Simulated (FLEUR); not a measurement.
**MgBr2: 7 runs along one coordinate**

System: MgBr2 (P-3m1, 3 atoms in the cell).
Method: Kohn-Sham DFT of a periodic cell, PBEsol, all-electron, no spin polarisation (FLEUR MaX-R8.1 (later development tree)).

The 7 runs differ only in the geometry, by an even scaling of the cell at fixed fractional positions. The structure derives from an entry of the Crystallography Open Database.

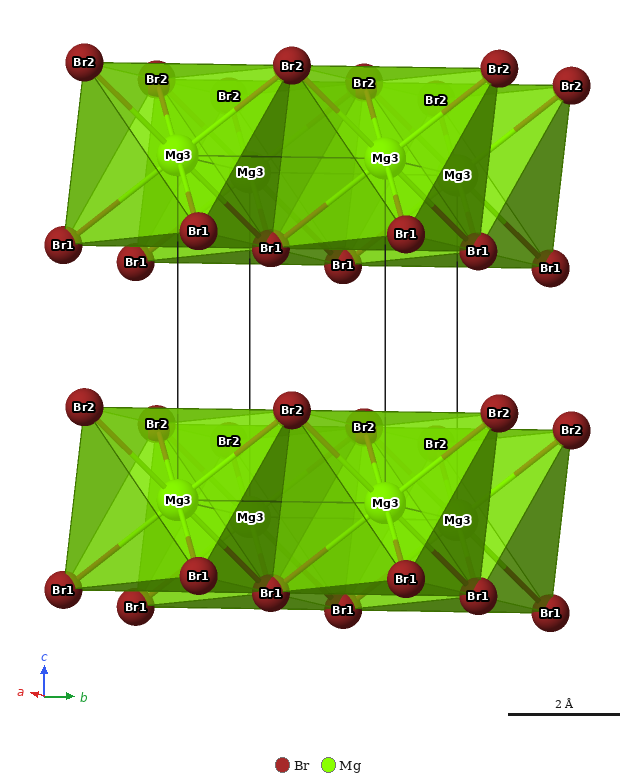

Figure 1. The structure of run 4 (polyhedral view of the cell of the calculation, seen at an oblique angle; polyhedra are completed across the faces of the cell; atoms are numbered from 1 in the order of the input). An atom can appear more than once, as a periodic image.

**Input of run 4**
```
<?xml version="1.0" encoding="UTF-8" standalone="no"?>
<fleurInput fleurInputVersion="0.39">
   <comment>
      MgBr2                                                                                               
   </comment>
   <calculationSetup>
      <cutoffs Kmax="4.56" Gmax="14.1" GmaxXC="14.1" numbands="0"/>
      <scfLoop itmax="60" minDistance="0.00001" maxIterBroyd="15" imix="Anderson" alpha="0.05" precondParam="0.0" spinf="2.0" sdNocoIR="T"/>
      <coreElectrons ctail="T" frcor="F" kcrel="0" coretail_lmax="0"/>
      <xcFunctional name="PBEs" relativisticCorrections="F"/>
      <magnetism jspins="1"/>
      <soc l_soc="F" theta="0.0" phi="0.0" spav="F"/>
      <expertModes spex="0" secvar="F"/>
      <geometryOptimization l_f="T" forcealpha="1.0" forcemix="BFGS" epsdisp="0.0005" epsforce="0.0002"/>
      <ldaU l_linMix="F" mixParam="0.05" spinf="1.0"/>
   </calculationSetup>
   <cell>
      <bzIntegration valenceElectrons="44.0" mode="hist" fermiSmearingEnergy="0.00183747">
         <kPointListSelection listName="default-1"/>
         <!-- k-points included here -->
         <xi:include xmlns:xi="http://www.w3.org/2001/XInclude" href="kpts.xml"> </xi:include>
      </bzIntegration>
      <!-- symmetry operations included here -->
      <xi:include xmlns:xi="http://www.w3.org/2001/XInclude" href="sym.xml"> </xi:include>
      <bulkLattice scale="1.0">
         <bravaisMatrix>
            <row-1>    7.1998565347260000     0.0000000000000000     0.0000000000000000</row-1>
            <row-2>   -3.5999282673630000     6.2352586626407538     0.0000000000000000</row-2>
            <row-3>    0.0000000000000000     0.0000000000000000    11.8296855399959995</row-3>
         </bravaisMatrix>
      </bulkLattice>
   </cell>
   <atomSpecies>
      <species name="Bromine (Br)" element="Br" atomicNumber="35">
         <mtSphere radius="2.43" gridPoints="829" logIncrement="0.015"/>
         <atomicCutoffs lmax="10" lnonsphr="10"/>
         <electronConfig flipSpins="F">
            <coreConfig>(1s1/2) (2s1/2) (2p1/2) (2p3/2) (3s1/2) (3p1/2) (3p3/2)</coreConfig>
            <valenceConfig>(3d3/2) (3d5/2) (4s1/2) (4p1/2) (4p3/2)</valenceConfig>
            <stateOccupation state="(4p1/2)" spinUp="0.833333" spinDown="0.833333"/>
            <stateOccupation state="(4p3/2)" spinUp="1.666667" spinDown="1.666667"/>
         </electronConfig>
         <energyParameters s="4" p="4" d="4" f="4"/>
         <lo type="SCLO" l="2" n="3" eDeriv="0"/>
         <lo type="SCLO" l="2" n="3" eDeriv="1"/>
         <lo type="SCLO" l="0" n="4" eDeriv="2"/>
         <lo type="SCLO" l="1" n="4" eDeriv="2"/>
         <lo type="SCLO" l="3" n="4" eDeriv="2"/>
      </species>
      <species name="Magnesium (Mg)" element="Mg" atomicNumber="12">
         <mtSphere radius="2.15" gridPoints="731" logIncrement="0.016"/>
         <atomicCutoffs lmax="9" lnonsphr="9"/>
         <electronConfig flipSpins="F">
            <coreConfig>(1s1/2)</coreConfig>
            <valenceConfig>(2s1/2) (2p1/2) (2p3/2) (3s1/2)</valenceConfig>
         </electronConfig>
         <energyParameters s="3" p="2" d="3" f="4"/>
         <lo type="SCLO" l="0" n="2" eDeriv="0"/>
         <lo type="HELO" l="1" n="3" eDeriv="0"/>
         <lo type="HELO" l="1" n="3" eDeriv="1"/>
         <lo type="SCLO" l="2" n="3" eDeriv="2"/>
         <lo type="SCLO" l="3" n="4" eDeriv="2"/>
      </species>
   </atomSpecies>
   <atomGroups>
      <atomGroup species="Bromine (Br)">
         <relPos label="                   1">-1.000/3.000 1.000/3.000 -1.000/4.000</relPos>
         <relPos label="                   2">1.000/3.000 -1.000/3.000 1.000/4.000</relPos>
         <force calculate="T" relaxXYZ="TTT"/>
      </atomGroup>
      <atomGroup species="Magnesium (Mg)">
         <relPos label="                   3">.0000000000 .0000000000 .0000000000</relPos>
         <force calculate="T" relaxXYZ="TTT"/>
      </atomGroup>
   </atomGroups>
   <output dos="F" band="F" slice="F">
      <checks vchk="F" cdinf="F"/>
      <bandDOS minEnergy="-.5*Htr" maxEnergy="0.5*Htr" sigma="0.015" storeEVData="T"/>
      <vacuumDOS vacdos="F" integ="F" star="F" nstars="0" locx1="0.0" locy1="0.0" locx2="0.0" locy2="0.0" nstm="0" tworkf="0.0"/>
      <unfoldingBand unfoldBand="F" supercellX="1" supercellY="1" supercellZ="1"/>
      <plotting iplot="0" polar="F">
         <plot TwoD="T" vec1="  1.0  0.0  0.0" vec2="  0.0  1.0  0.0" vec3="  0.0  0.0  1.0" zero="  0.0  0.0  0.0" file="plot"/>
      </plotting>
      <chargeDensitySlicing numkpt="0" minEigenval="0.0" maxEigenval="0.0" nnne="0" pallst="F"/>
      <specialOutput eonly="F"/>
      <moessbauerParams electricFieldGradient="T" isomerShift="T" coreHyperfine="T" valenceHyperfine="T"/>
      <magneticCircularDichroism mcd="F" energyLo="-10.0" energyUp="0.0"/>
   </output>
  <!-- We include the file relax.xml here to enable relaxations (see documentation) -->
  <xi:include xmlns:xi="http://www.w3.org/2001/XInclude" href="relax.xml"> <xi:fallback/> </xi:include>
</fleurInput>
```

Command:
```bash
inpgen -f crystal.txt -profile fastHighL; mpirun -n 4 fleur_MPI -pe_per_kpt 1
```

Lattice vectors (Å) and fractional positions of run 4:
```
   3.810000    0.000000    0.000000
  -1.905000    3.299557    0.000000
   0.000000    0.000000    6.260000
Br  0.666667  0.333333  0.750000
Br  0.333333  0.666667  0.250000
Mg  0.000000  0.000000  0.000000
```

Run 3 has the same physical settings and fractional positions; its lattice vectors (Å) are:
```
   3.784429    0.000000    0.000000
  -1.892214    3.277411    0.000000
   0.000000    0.000000    6.217985
```

**Results, with one run withheld**

| run | volume per atom (Å³) | free energy per atom, from the lowest run given (meV) | gap on the mesh (eV) |
| --- | --- | --- | --- |
| 1 | 24.658 | 3.87 | 4.39 |
| 2 | 25.183 | 0.00 | 4.29 |
| 3 | 25.707 | ? | ? |
| 4 | 26.232 | 0.98 | 4.12 |
| 5 | 26.757 | 5.23 | 4.04 |
| 6 | 27.281 | 11.64 | 3.96 |
| 7 | 27.806 | 19.99 | 3.89 |

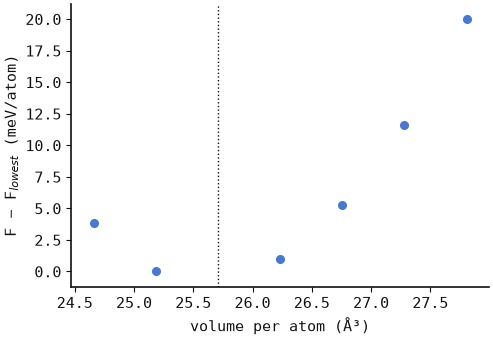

Figure 2. Free energy per atom of the runs given; the dotted line marks run 3.

What should run 3 give?

A cubic polynomial in V^(−2/3) (the Birch–Murnaghan form), fitted to the 6 runs given, misses them by under 0.01 meV per atom. With x = V^(−2/3) − 0.11313 Å⁻², it reads F = 1.2748 − 2197.9 x + 5.5067e+05 x² + 9.5186e+05 x³ (meV per atom). At run 3 it gives −0.86 meV per atom, and the run itself gives −0.86. The fit has its minimum at 25.604 Å³ per atom, where V d²F/dV² gives 41 GPa. Cell shape and fractional positions are held, so this is the stiffness under even scaling; the relaxed bulk modulus wasn't computed and can be far lower in a crystal of layers, chains or molecules like this one. The gap on the mesh goes, without turning, from 4.39 eV in run 1 to 3.89 eV in run 7; run 3 has 4.20 eV. These are gaps of this functional on this mesh, which can miss the band edges; they aren't the measured gap.

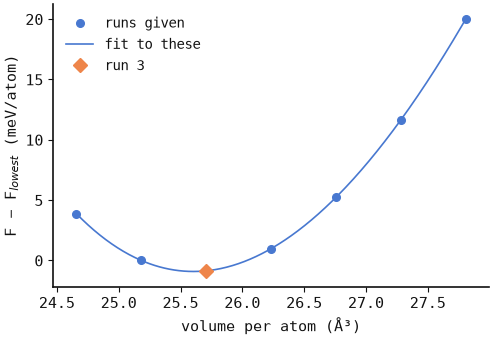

Figure 3. The fit and the withheld run.

**Output (run 3)**
```
Welcome to FLEUR        (www.flapw.de)
      MaX-Release 8.1          (www.max-centre.eu)

 ========== k-point set info ==========
 Selected k-point list: default-1
 k-point list type: mesh
 8 x 8 x 5
 Number of k points: 40

 ------------Calculation Setup---------------------------
 Number of MPI-tasks      :            4
 Number of PE/node        :            4
 Number of OMP-threads    :            1
 Using exactly            1  PE per kpt
 Using exactly            1  PE per kpt
 k-points in parallel     :            4
 pe's per k-point         :            1
 No of k-point loops      :           10
 Using exactly            1  PE per kpt
 Using exactly            1  PE per kpt
 Eigenvalue solver        :       lapack
 Number of basis functions:          955
 Approximate size of matrices (H+S) per k-point:         0.014 GB
 --------------------------------------------------------

 Iteration:     1   Distance:       4.26115573 me/bohr^3

 Iteration:     2   Distance:       3.95847533 me/bohr^3

 Iteration:     3   Distance:       1.74147729 me/bohr^3

 Iteration:     4   Distance:       0.62598391 me/bohr^3

 Iteration:     5   Distance:       0.60040143 me/bohr^3

 Iteration:     6   Distance:       0.13517727 me/bohr^3

 Iteration:     7   Distance:       0.04184063 me/bohr^3

 Iteration:     8   Distance:       0.03896536 me/bohr^3

 Iteration:     9   Distance:       0.00667374 me/bohr^3

 Iteration:    10   Distance:       0.00699687 me/bohr^3

 Iteration:    11   Distance:       0.00110586 me/bohr^3

 Iteration:    12   Distance:       0.00014441 me/bohr^3

 Iteration:    13   Distance:       0.00011760 me/bohr^3

 Iteration:    14   Distance:       0.00002077 me/bohr^3

 Iteration:    15   Distance:       0.00000262 me/bohr^3

 ********************************************************************
 Run finished successfully
 Stop message:
   all done
 ********************************************************************
```

Wall time of the runs with 3 atoms in the input: PBEsol equation of state (6 runs), 58 to 83 s each; PBEsol single point, 86 s. They ran on 4 MPI ranks of Arm Neoverse V1. This isn't a like-for-like benchmark. The hosts were shared, so the times are rough.
